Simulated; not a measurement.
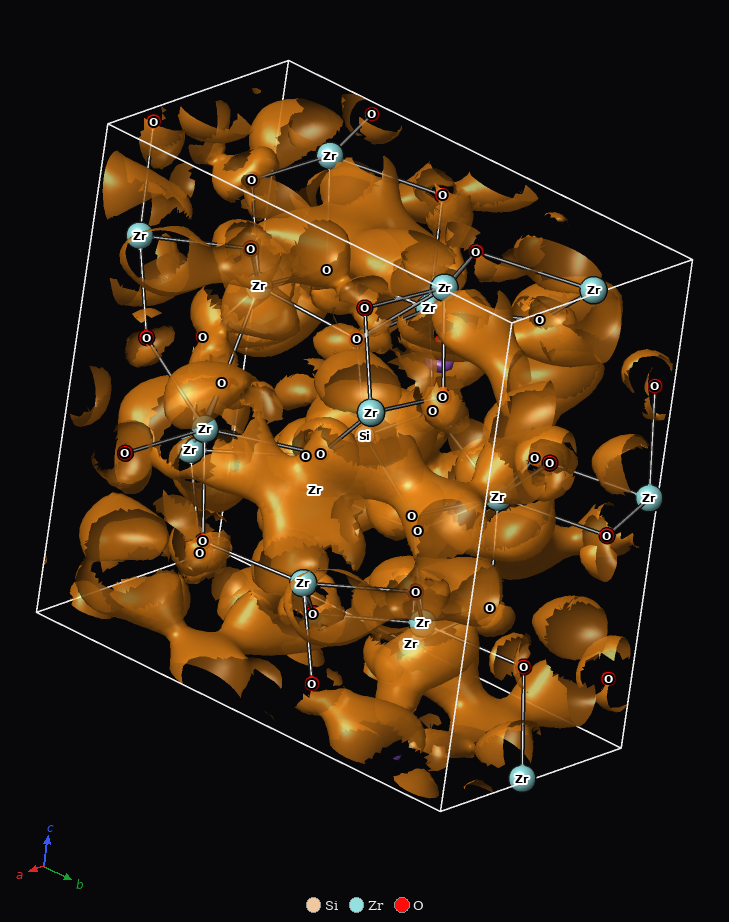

Figure 1: Si on a zirconium site in ZrO2 (48-site supercell, charge −1 at the neutral defect's positions). Change of density from the neutral defect, for each electron added, positive where density is gained: orange surfaces at +0.002 and purple ones at −0.002 1/Å³, in the supercell (defect at the centre) seen slightly off an axis (the regions close to the nuclei are left out). Cores are masked to 0.8 Å (Si), 1.0 Å (Zr) and 0.6 Å (O).

Host space group P2_1/c; k mesh 2×2×2, Gaussian smearing of 0.05 eV; spin-polarised; the charge is compensated by a uniform background, with no correction for the cell's size. Periodic copies of the defect are only 8.6 Å apart, so its states may overlap. The defect started at one place with small seeded moments; other sites and spin states weren't tried.

All numbers below come from DFT PBE, scalar-relativistic, plane waves, PAW.

In a PAW calculation such maps are meaningful between the atoms, not at the nuclei.

> Where does the charge come from or go?

The map is the change of the whole density, so it holds the host's screening as well as the carrier: under 10 % of it stands above the even share that like atoms far from the site hold, and about 10 % lies on the six atoms within 1.9 Å of the site, out of 48. Shares are sums over atomic cells sized by the Bader volumes. Neither charge state keeps a moment in this calculation; in the one with an odd electron count both spins share partly filled bands, which isn't shown to be the ground state. The charged cell has no gap at its Fermi level and the moment changes by less than the charge: the charge is exchanged largely with partly filled bands or levels, so in this small cell it isn't a clean charge state of the defect, whatever the isolated defect does.

Run times: 4 timed runs behind this (inputs of 48 atoms) took 16 s to 7.3 min of wall time each, on 4 threads of AMD EPYC 7R43 (Zen 3). Launch command: `dft run input.yaml --threads 4 --pin off --max-ram 10240MiB --backend cpu --events-out ev --progress --plain --runs-dir out`. The machines were shared, and the program was a development build.
